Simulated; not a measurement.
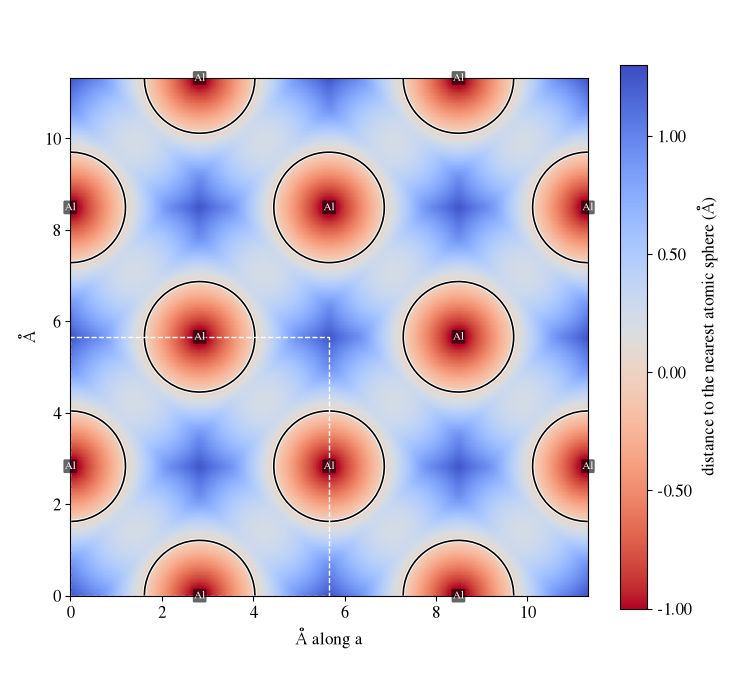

Map of the distance to the nearest atomic sphere in AlAs (F-43m), computed on the section z = 0.500 (parallel to a and b; the dashed line is one cell). The black line marks the spheres' surfaces; positive values are empty space; unlabelled circles belong to atoms above or below the section.

Hard-sphere model; covalent radii (Cordero): Al 1.21 Å, As 1.19 Å.

Source of the atomic positions: a calculation's input that goes back to an entry of the Crystallography Open Database (an earlier step may have relaxed or displaced it).

```cif
data_structure
_symmetry_space_group_name_H-M 'F-43m'
_symmetry_Int_Tables_number 216
_cell_length_a 5.6608
_cell_length_b 5.6608
_cell_length_c 5.6608
_cell_angle_alpha 90.000
_cell_angle_beta 90.000
_cell_angle_gamma 90.000
_cell_volume 181.40
loop_
_atom_site_label
_atom_site_type_symbol
_atom_site_symmetry_multiplicity
_atom_site_Wyckoff_symbol
_atom_site_fract_x
_atom_site_fract_y
_atom_site_fract_z
_atom_site_occupancy
Al1 Al 4 a 0.00000 0.00000 0.00000 1
As1 As 4 c 0.25000 0.75000 0.75000 1
```

> Where is the largest hole in this section, and how large is it?

At 0.000, 0.000, 0.500 (fractional), where the distance reaches 1.26 Å; it is enclosed by 4 As (then 6 Al) in a tetrahedral arrangement. It is the largest hole of the crystal.

> How much of the crystal lies outside the spheres?

About 68 % of the cell's volume, and 71 % of this section's area.

> What can pass through?

The largest sphere that fits anywhere has a diameter of 2.52 Å; the largest that can travel through the crystal, about 2.2 Å.

Time and hardware: the PBE single point behind this (16 atoms in its input) needed 2.1 s of wall time on 4 threads of Intel Xeon 6975P-C (Granite Rapids), with a peak memory of 0.91 GiB. Launch command: `dft run input.yaml --threads 4 --pin off --max-ram 5120MiB --backend cpu --events-out ev --progress --plain --runs-dir out`. The host was shared, and the program was a development build.
